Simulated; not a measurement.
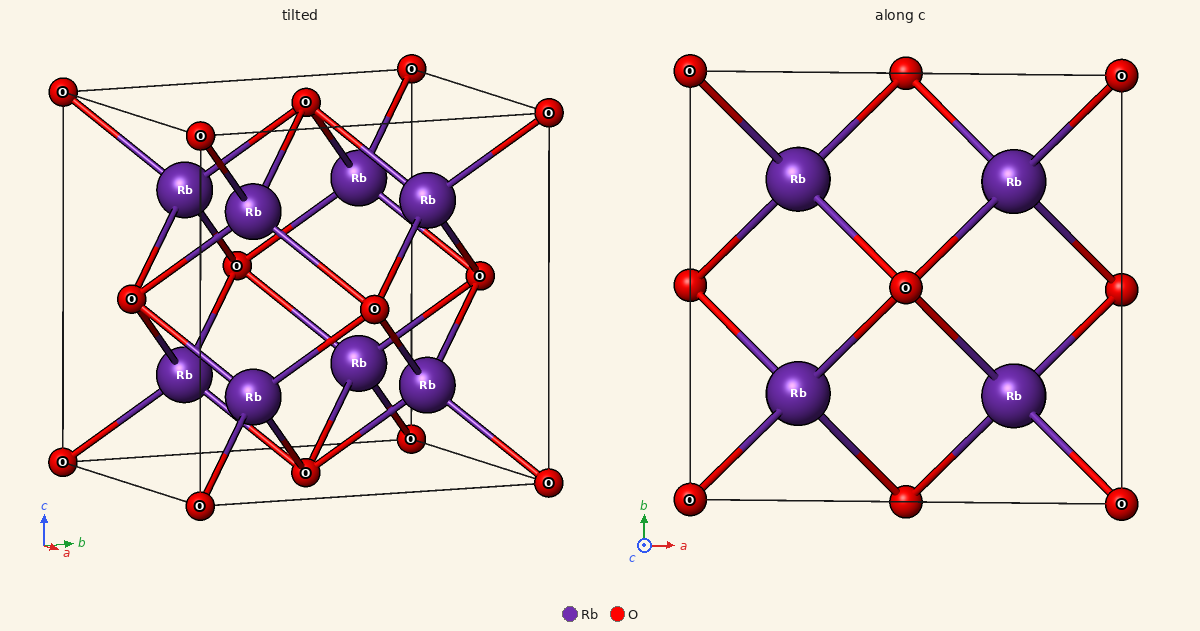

Ball-and-stick representation of a periodic structure, projected slightly off an axis and along the c axis. Thin lines show the drawn cell (a repeat of the simulation cell), with boundary atoms drawn in all their periodic places.

Rb2O, a = 6.792 Å, b = 6.748 Å, c = 6.704 Å, α = 89.12°, β = 89.87°, γ = 90.61°. Strictly the space group is P-1 (No. 2, within 0.01 Å). It is a distorted form of a face-centred cubic structure, space group Fm-3m (No. 225) within 0.25 Å: antifluorite. Its origin is a structure listed in the Materials Project. The cell was then strained or its atoms displaced on purpose. An electronic-structure calculation with the program was run on it.

This one geometry was computed with an electronic-structure code (DFT, plane waves, PAW) at three levels of theory: PBE, HSE06 and r2SCAN. It was relaxed with r2SCAN and then strained.

How does the band gap change with the level of theory?

PBE: a gap of 1.48 eV, indirect; r2SCAN: a gap of 1.81 eV, indirect; HSE06: a gap of 2.67 eV, indirect.

Collect the results in a table.

| level | cutoff (eV) | k-mesh of the run's cell | gap (eV) | pressure (GPa) |
| --- | --- | --- | --- | --- |
| PBE | 420 | 6×6×6 | 1.48 | 1.4 |
| HSE06 | 420 | 4×4×4 | 2.67 | 0.3 |
| r2SCAN | 500 | 6×6×6 | 1.81 | 0.0 |

Gaps are taken on the k-mesh, the band path or extra points of each run.

Wall time of the runs with 3 atoms in the input: PBE single point, 4.3 s; r2SCAN single point, 8.8 s; HSE06 single point, 87 s. They ran on 4 threads of AMD EPYC (Zen 3). Launch command: `dft run input.yaml --threads 4 --pin off --max-ram 4608MiB --backend cpu --events-out ev --progress --plain --runs-dir out`. This isn't a like-for-like benchmark. The hosts were shared with other jobs. The program was a development build.
